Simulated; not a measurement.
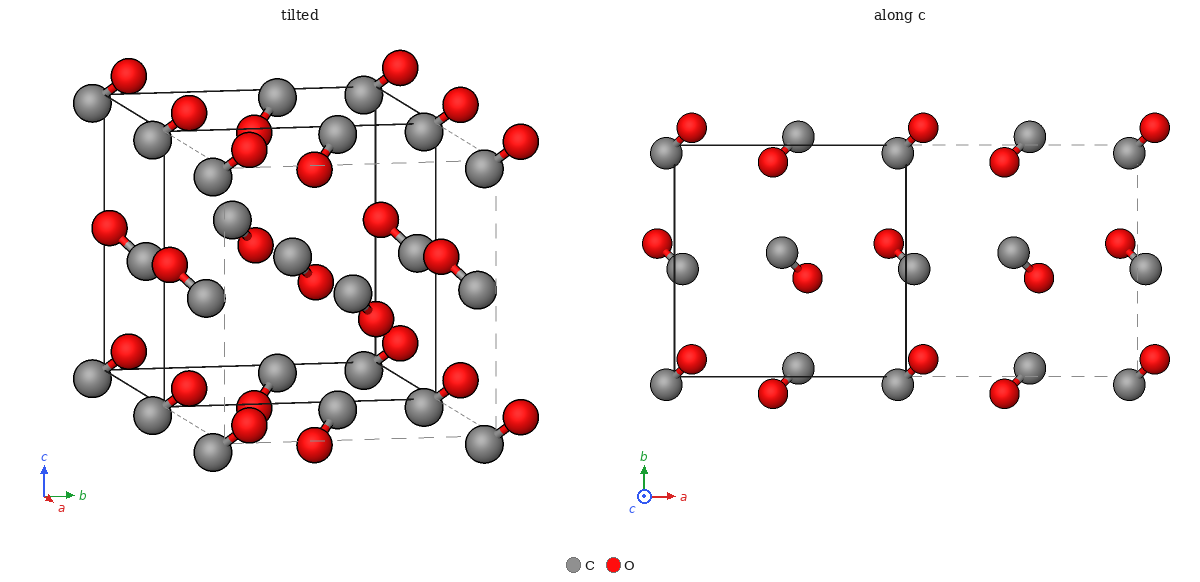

Ball-and-stick drawing of the structure, looking slightly off an axis and along the c axis. Shown are 2×1×1 repeats of the conventional unit cell, one of them outlined in solid lines. Finite groups of bonded atoms are drawn whole. Cell: a = 5.953 Å, b = 5.953 Å, c = 5.953 Å, α = 90.00°, β = 90.00°, γ = 90.00°.

Notes on the structure:

Its composition is CO. The atoms follow space group P2_13 (No. 198); the Bravais lattice is primitive cubic. It has 8 atoms to the cell (4 C, 4 O). Each C atom is coordinated by one O at about 1.1 Å. O is linked to one C at about 1.1 Å. The bonds build separate CO groups.

The cell started as a structure as deposited in the Crystallography Open Database. The structure drawn was relaxed with the program, DFT PBEsol, scalar-relativistic, plane waves, PAW.

Cost: a run of the PBEsol cell relaxation behind this (8 atoms in its input) needed 5.1 s on 2 threads of Arm Neoverse V2, with a peak memory of 0.39 GiB. The host was shared, and the program was a development build.
